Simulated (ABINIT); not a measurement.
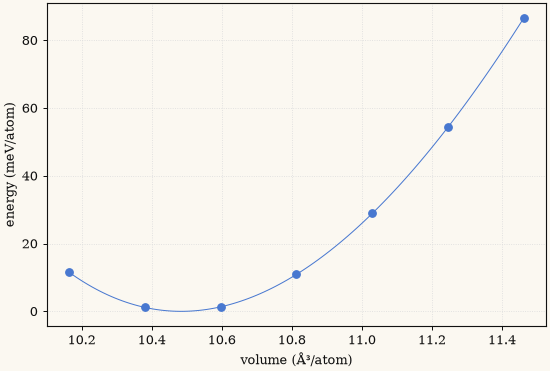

The picture above shows the energy against volume.

Method: plane-wave DFT, no spin polarisation; energies at scaled volumes of the given cell, shape and fractions fixed, counted from the fit's minimum, third-order Birch-Murnaghan fit (ABINIT 10.8.3). Level: PBEsol.

Question: For which of these solids was it computed?
A. Mg, P6_3/mmc (No. 194)
B. TaN, Fm-3m (No. 225)
C. Te, P3_121 (No. 152)

Answer: B, TaN: energy from 1.19 meV/atom to 86.47 meV/atom, V0 10.48 Å³/atom, B0 358 GPa. The others give: Te, energy from 0.09 meV/atom to 28.04 meV/atom, V0 33.38 Å³/atom, B0 52.1 GPa; Mg, energy from 0.25 meV/atom to 19.39 meV/atom, V0 22.55 Å³/atom, B0 39.7 GPa.

For Mg, limits of the calculation: cutoff too low for stress; pressures at fixed basis lie under the slope of the energies; the cutoff is too low for a sound stress, which is left out; the atomic fractions, and in a volume scan the shape, are frozen while scaling, which makes layered, chain and framework solids too stiff.

For TaN, limits of the calculation: pressures at fixed basis lie under the slope of the energies; the cutoff is too low for a sound stress, which is left out.

For Te, limits of the calculation: pressures at fixed basis lie under the slope of the energies; the atomic fractions, and in a volume scan the shape, are frozen while scaling, which makes layered, chain and framework solids too stiff.

Run times: 3 timed runs behind this (PBEsol equation of state; inputs of 2 to 3 atoms) took 1.8 to 2.7 min of wall time each, on one thread of Arm Neoverse V2 or Intel Xeon at 2.7 GHz. Launch command: `abinit run.abi > log 2>&1`. The hosts were shared with other jobs.
